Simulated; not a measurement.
## Run report: SiO2, geometry relaxation (part 3 of 3)

The same run, continued: SiO2 (P3₁21, 9 atoms in the cell); DFT PBE, scalar-relativistic, plane waves, PAW, no spin polarisation; cutoff 420 eV, 6×6×4 k-mesh, Gaussian smearing of 0.02 eV. The structure derives from an entry of the Crystallography Open Database.

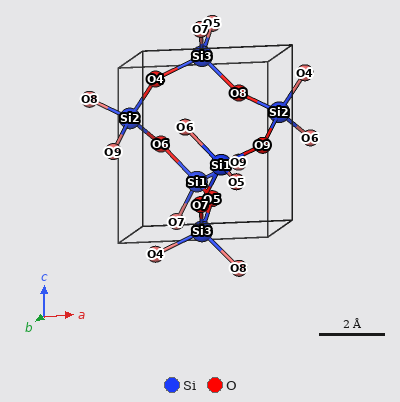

**Figure 1.** The geometry at step 6 of the log (ball-and-stick view of the cell of the calculation, seen at an oblique angle; neighbours outside the cell are drawn fainter; atoms are numbered from 1 in the order of the input).

Trajectory as extended XYZ, continued:
```
9
Lattice="4.9467 0.0000 0.0000 -2.4734 4.2840 0.0000 0.0000 0.0000 5.4432" Properties=species:S:1:pos:R:3:forces:R:3 step=2 energy=-5322.17705 pressure_GPa=3.57
Si    2.6197    0.0000    1.8144   -0.0238   0.0000   0.0000
Si   -1.3099    2.2687    3.6288    0.0119  -0.0207   0.0000
Si    1.1635    2.0153    0.0000    0.0119   0.0207   0.0000
O    -0.2967    1.7757    4.7931   -0.0724  -0.1793   0.0740
O     1.0839    3.1392    1.1643    0.1915   0.0269   0.0740
O    -0.7872    3.6531    2.9787   -0.1191   0.1524   0.0740
O     1.6861    0.6309    0.6501   -0.1191  -0.1524  -0.0740
O     2.1767    2.5083    4.2790   -0.0724   0.1793  -0.0740
O     3.5573    1.1448    2.4645    0.1915  -0.0269  -0.0740
9
Lattice="4.9799 0.0000 0.0000 -2.4900 4.3127 0.0000 0.0000 0.0000 5.4787" Properties=species:S:1:pos:R:3:forces:R:3 step=3 energy=-5322.19287 pressure_GPa=0.10
Si    2.6320    0.0000    1.8262   -0.0124   0.0000   0.0000
Si   -1.3160    2.2794    3.6525    0.0062  -0.0108   0.0000
Si    1.1739    2.0333    0.0000    0.0062   0.0108   0.0000
O    -0.2923    1.7881    4.8209    0.0079  -0.0453  -0.0262
O     1.0876    3.1655    1.1684    0.0353   0.0295  -0.0262
O    -0.7953    3.6718    2.9947   -0.0432   0.0158  -0.0262
O     1.6947    0.6409    0.6578   -0.0432  -0.0158   0.0262
O     2.1976    2.5246    4.3102    0.0079   0.0453   0.0262
O     3.5775    1.1472    2.4840    0.0353  -0.0295   0.0262
9
Lattice="4.9867 0.0000 0.0000 -2.4934 4.3186 0.0000 0.0000 0.0000 5.4942" Properties=species:S:1:pos:R:3:forces:R:3 step=4 energy=-5322.19298 pressure_GPa=0.25
Si    2.6271    0.0000    1.8314   -0.0076   0.0000   0.0000
Si   -1.3136    2.2751    3.6628    0.0038  -0.0066   0.0000
Si    1.1798    2.0435    0.0000    0.0038   0.0066   0.0000
O    -0.2762    1.7900    4.8197   -0.0061  -0.0426  -0.0078
O     1.0813    3.1845    1.1570    0.0399   0.0160  -0.0078
O    -0.8051    3.6628    2.9884   -0.0339   0.0266  -0.0078
O     1.6882    0.6558    0.6744   -0.0339  -0.0266   0.0078
O     2.2172    2.5287    4.3372   -0.0061   0.0426   0.0078
O     3.5747    1.1342    2.5058    0.0399  -0.0160   0.0078
9
Lattice="4.9985 0.0000 0.0000 -2.4993 4.3288 0.0000 0.0000 0.0000 5.4945" Properties=species:S:1:pos:R:3:forces:R:3 step=5 energy=-5322.19197 pressure_GPa=-0.01
Si    2.6283    0.0000    1.8315    0.0093   0.0000   0.0000
Si   -1.3141    2.2762    3.6630   -0.0047   0.0081   0.0000
Si    1.1851    2.0527    0.0000   -0.0047  -0.0081   0.0000
O    -0.2664    1.7926    4.8112    0.0088  -0.0164   0.0052
O     1.0800    3.2018    1.1482    0.0098   0.0158   0.0052
O    -0.8136    3.6632    2.9797   -0.0186   0.0006   0.0052
O     1.6857    0.6656    0.6833   -0.0186  -0.0006  -0.0052
O     2.2328    2.5362    4.3462    0.0088   0.0164  -0.0052
O     3.5793    1.1270    2.5148    0.0098  -0.0158  -0.0052
9
Lattice="4.9989 0.0000 0.0000 -2.4995 4.3292 0.0000 0.0000 0.0000 5.4916" Properties=species:S:1:pos:R:3:forces:R:3 step=6 energy=-5322.19224 pressure_GPa=0.00
Si    2.6283    0.0000    1.8305    0.0006   0.0000   0.0000
Si   -1.3142    2.2762    3.6611   -0.0003   0.0005   0.0000
Si    1.1853    2.0530    0.0000   -0.0003  -0.0005   0.0000
O    -0.2656    1.7909    4.8082    0.0003  -0.0009   0.0000
O     1.0812    3.2037    1.1471    0.0006   0.0007   0.0000
O    -0.8157    3.6637    2.9776   -0.0009   0.0002   0.0000
O     1.6838    0.6655    0.6835   -0.0009  -0.0002   0.0000
O     2.2339    2.5383    4.3446    0.0003   0.0009   0.0000
O     3.5807    1.1255    2.5140    0.0006  -0.0007   0.0000
9
Lattice="4.9989 0.0000 0.0000 -2.4995 4.3292 0.0000 0.0000 0.0000 5.4916" Properties=species:S:1:pos:R:3:forces:R:3 step=7 energy=-5322.22033 pressure_GPa=0.42
Si    2.6283    0.0000    1.8305    0.0004   0.0000   0.0000
Si   -1.3142    2.2762    3.6611   -0.0002   0.0004   0.0000
Si    1.1853    2.0530    0.0000   -0.0002  -0.0004   0.0000
O    -0.2656    1.7909    4.8082    0.0003  -0.0006   0.0000
O     1.0812    3.2037    1.1471    0.0004   0.0006   0.0000
O    -0.8157    3.6637    2.9776   -0.0007   0.0001   0.0000
O     1.6838    0.6655    0.6835   -0.0007  -0.0001   0.0000
O     2.2339    2.5383    4.3446    0.0003   0.0006   0.0000
O     3.5807    1.1255    2.5140    0.0004  -0.0006   0.0000
9
Lattice="5.0144 0.0000 0.0000 -2.5072 4.3426 0.0000 0.0000 0.0000 5.5041" Properties=species:S:1:pos:R:3:forces:R:3 step=8 energy=-5322.21822 pressure_GPa=0.07
Si    2.6287    0.0000    1.8347   -0.0047   0.0000   0.0000
Si   -1.3144    2.2765    3.6694    0.0024  -0.0041   0.0000
Si    1.1928    2.0661    0.0000    0.0024   0.0041   0.0000
O    -0.2506    1.7991    4.8062   -0.0010   0.0000  -0.0031
O     1.0744    3.2260    1.1368    0.0005  -0.0009  -0.0031
O    -0.8238    3.6601    2.9715    0.0005   0.0009  -0.0031
O     1.6834    0.6825    0.6979    0.0005  -0.0009   0.0031
O     2.2566    2.5435    4.3674   -0.0010   0.0000   0.0031
O     3.5816    1.1166    2.5326    0.0005   0.0009   0.0031
9
Lattice="5.0183 0.0000 0.0000 -2.5092 4.3460 0.0000 0.0000 0.0000 5.5089" Properties=species:S:1:pos:R:3:forces:R:3 step=9 energy=-5322.21723 pressure_GPa=-0.00
Si    2.6278    0.0000    1.8363    0.0043   0.0000   0.0000
Si   -1.3139    2.2757    3.6726   -0.0022   0.0037   0.0000
Si    1.1953    2.0703    0.0000   -0.0022  -0.0037   0.0000
O    -0.2456    1.8010    4.8059    0.0030   0.0008  -0.0001
O     1.0722    3.2328    1.1333   -0.0022   0.0021  -0.0001
O    -0.8266    3.6581    2.9696   -0.0007  -0.0030  -0.0001
O     1.6825    0.6879    0.7030   -0.0007   0.0030   0.0001
O     2.2636    2.5450    4.3756    0.0030  -0.0008   0.0001
O     3.5814    1.1132    2.5393   -0.0022  -0.0021   0.0001
9
Lattice="5.0183 0.0000 0.0000 -2.5092 4.3460 0.0000 0.0000 0.0000 5.5089" Properties=species:S:1:pos:R:3:forces:R:3 step=10 energy=-5322.22246 pressure_GPa=0.03
Si    2.6278    0.0000    1.8363    0.0043   0.0000   0.0000
Si   -1.3139    2.2757    3.6726   -0.0022   0.0037   0.0000
Si    1.1953    2.0703    0.0000   -0.0022  -0.0037   0.0000
O    -0.2456    1.8010    4.8059    0.0030   0.0009  -0.0001
O     1.0722    3.2328    1.1333   -0.0022   0.0021  -0.0001
O    -0.8266    3.6581    2.9696   -0.0007  -0.0030  -0.0001
O     1.6825    0.6879    0.7030   -0.0007   0.0030   0.0001
O     2.2636    2.5450    4.3756    0.0030  -0.0009   0.0001
O     3.5814    1.1132    2.5393   -0.0022  -0.0021   0.0001
```

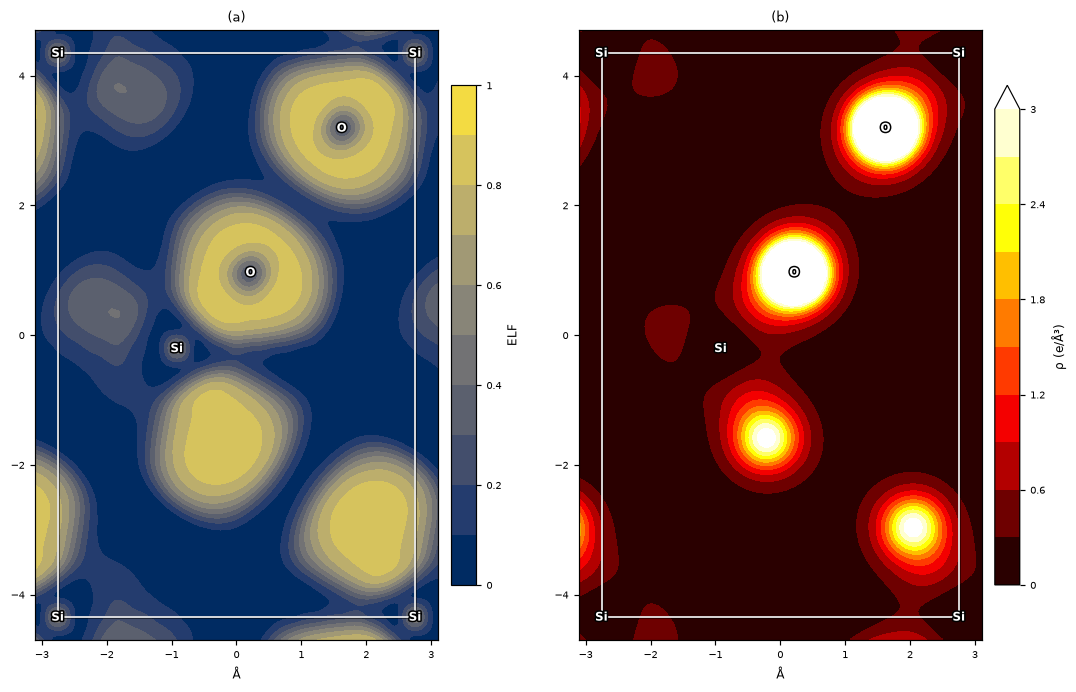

**Figure 2.** (a) electron localisation function; (b) valence electron density on the (110) plane of the conventional cell. The plane passes through Si and O nuclei. Si–O (1.63 Å): ρ is about 1.2 e/Å³ halfway; the ELF peaks at about 0.85 between the atoms, which marks a polar covalent bond. Away from the nuclei the density in this plane falls to 0.007 e/Å³ at its lowest. Core electrons are frozen (PAW), so the fields are smoothed inside the atomic spheres.

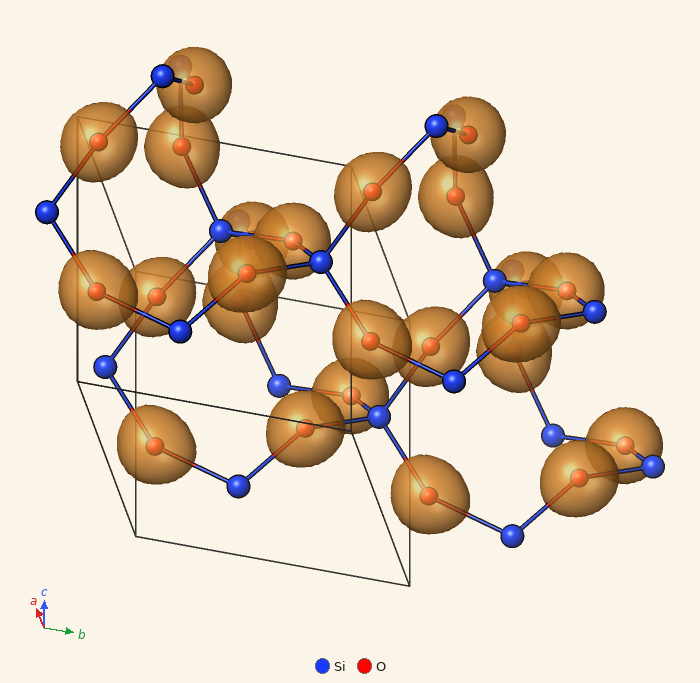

**Figure 3.** Isosurface of the valence charge density (pseudo) at 1.5 e/Å³ (orange), seen at an oblique angle. Sticks mark near contacts. The outline is the cell set on symmetry axes. At this value the density breaks into separate islands; it holds about 50 % of the electrons treated as valence. It is pinched off along the Si–O (1.63 Å) contacts. On the grid the lowest density along these lines, outside the cores, is 1 e/Å³ (Si–O, 1.63 Å).

This output came from the following input.

The input:
```yaml
crystal:
  lattice:
    - [4.9158, 0.0, 0.0]
    - [-2.4579, 4.2572076799, 0.0]
    - [0.0, 0.0, 5.4091]
  atoms:
    - { symbol: Si, position: [0.5303, 0.0, 0.3333333333] }
    - { symbol: Si, position: [0.0, 0.5303, 0.6666666667] }
    - { symbol: Si, position: [0.4697, 0.4697, 0.0] }
    - { symbol: O, position: [0.1462, 0.4142, 0.881] }
    - { symbol: O, position: [0.5858, 0.732, 0.2143333333] }
    - { symbol: O, position: [0.268, 0.8538, 0.5476666667] }
    - { symbol: O, position: [0.4142, 0.1462, 0.119] }
    - { symbol: O, position: [0.732, 0.5858, 0.7856666667] }
    - { symbol: O, position: [0.8538, 0.268, 0.4523333333] }
basis:
  ecutwfc: 420
kpoints:
  mp_grid: { grid: [6, 6, 4] }
hamiltonian:
  xc: pbe
scf:
  occupations: { method: gaussian, width: 0.02 }
output:
  forces: true
  stress: true
  eigenvalues: true
  write_density: true
  write_potential: true
  elf: true
  volumetric_format: npy
relax:
  adjacent_minimum: "off"
  f_tol: 0.005
  max_steps: 80
  cell: { stress_tol: 0.05 }
```

Launch command:
```bash
dft run input.yaml --threads 4 --pin off --max-ram 10240MiB --backend cpu --events-out ev --progress --plain --runs-dir out
```

Key numbers:

```json
{"quantity": "outcome", "value": "converged"}
{"quantity": "space group (tolerance 0.01 Å)", "value": "P3₁21 (152)"}
{"quantity": "electrons treated", "value": "48"}
{"quantity": "free energy", "value": "−5322.2225 eV"}
{"quantity": "Fermi energy", "value": "4.843 eV"}
{"quantity": "gap on the k-point mesh", "value": "5.68 eV"}
{"quantity": "pressure", "value": "0.03 GPa"}
{"quantity": "final volume", "value": "120.15 Å³"}
{"quantity": "largest force (length of the vector) at the end", "value": "0.004 eV/Å"}
{"quantity": "final cell", "value": "a = 5.018 Å, b = 5.018 Å, c = 5.509 Å, α = 90.00°, β = 90.00°, γ = 120.00°"}
{"quantity": "hardware", "value": "4 threads of Intel Xeon (Sapphire Rapids), 64 GiB of memory available, shared host"}
{"quantity": "wall time", "value": "16 s (CPU time 60 s)"}
{"quantity": "peak memory", "value": "0.5 GiB"}
```
